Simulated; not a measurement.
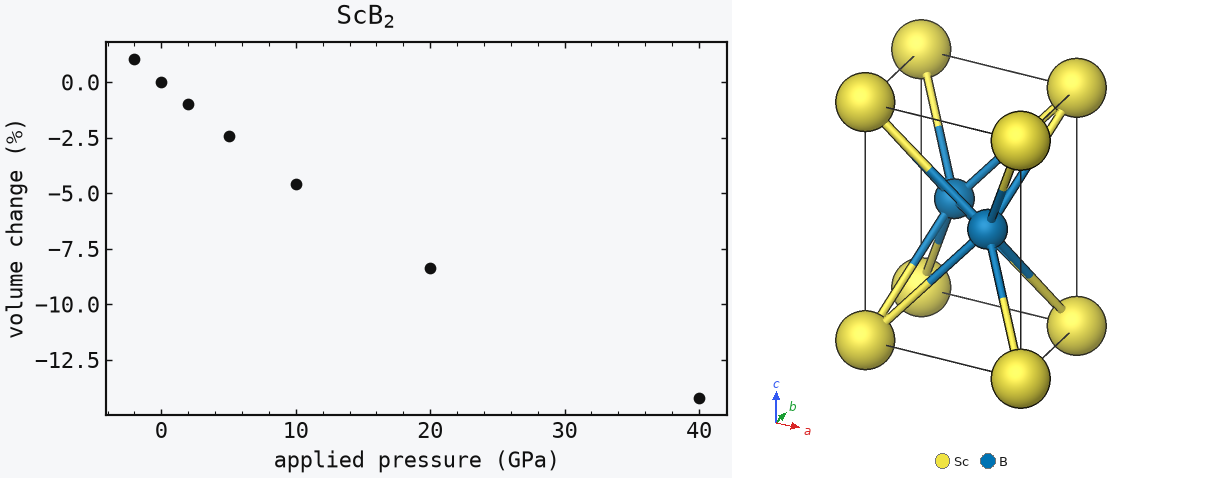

Plotted: volume change against applied pressure for ScB₂, space group P6/mmm (No. 191). The conventional cell is drawn beside the plot.

The given structure:
```cif
data_structure
_symmetry_space_group_name_H-M 'P 1'
_symmetry_Int_Tables_number 1
_cell_length_a 3.1428
_cell_length_b 3.1428
_cell_length_c 3.5246
_cell_angle_alpha 90.000
_cell_angle_beta 90.000
_cell_angle_gamma 120.000
_cell_volume 30.15
loop_
_atom_site_label
_atom_site_type_symbol
_atom_site_fract_x
_atom_site_fract_y
_atom_site_fract_z
_atom_site_occupancy
Sc1 Sc 0.00000 0.00000 0.00000 1
B1 B 0.33333 0.66667 0.50000 1
B2 B 0.66667 0.33333 0.50000 1
```

Computed with an electronic-structure code: volume, enthalpy and cell of a crystal along a series of hydrostatic pressures at zero temperature, keeping its symmetry; changes are against the given cell; the k mesh follows the cell and the gap; plane waves with PAW datasets, Γ-centred k mesh; energies extrapolated to zero smearing. Level: r2SCAN, no spin polarisation.

- wave cutoff: 500 eV
- occupations: Gaussian
- k mesh at zero pressure: 18×18×12
- smearing width at zero pressure: 0.1 eV

From this curve and the settings, what does the calculation give for the change of a, change of c and enthalpy change at the same points?

The change of a falls from 0.32 % at applied pressure −2 GPa to −4.61 % at 40 GPa. The change of c falls from 0.42 % at applied pressure −2 GPa to −5.74 % at 40 GPa. The enthalpy change rises from −0.13 eV/atom at applied pressure −2 GPa to 2.31 eV/atom at 40 GPa.

```
applied pressure (GPa)  change of a (%)  change of c (%)  enthalpy change (eV/atom)
                    -2             0.32             0.42                      -0.13
                     0             0.00             0.00                       0.00
                     2            -0.30            -0.39                       0.12
                     5            -0.75            -0.95                       0.31
                    10            -1.43            -1.82                       0.61
                    20            -2.63            -3.33                       1.20
                    40            -4.61            -5.74                       2.31
```

Time and hardware: 7 timed runs behind this (inputs of 3 atoms) needed 41 to 54 s of wall time each (median 42 s), on one thread of Arm Neoverse V1 or Arm Neoverse V2. For example: r2SCAN cell relaxation, 47 s. Launch command: `dft run input.yaml --threads 1 --pin off --max-ram 2560MiB --backend cpu --events-out ev --progress --plain --runs-dir out`. The hosts were shared, and the program was a development build.
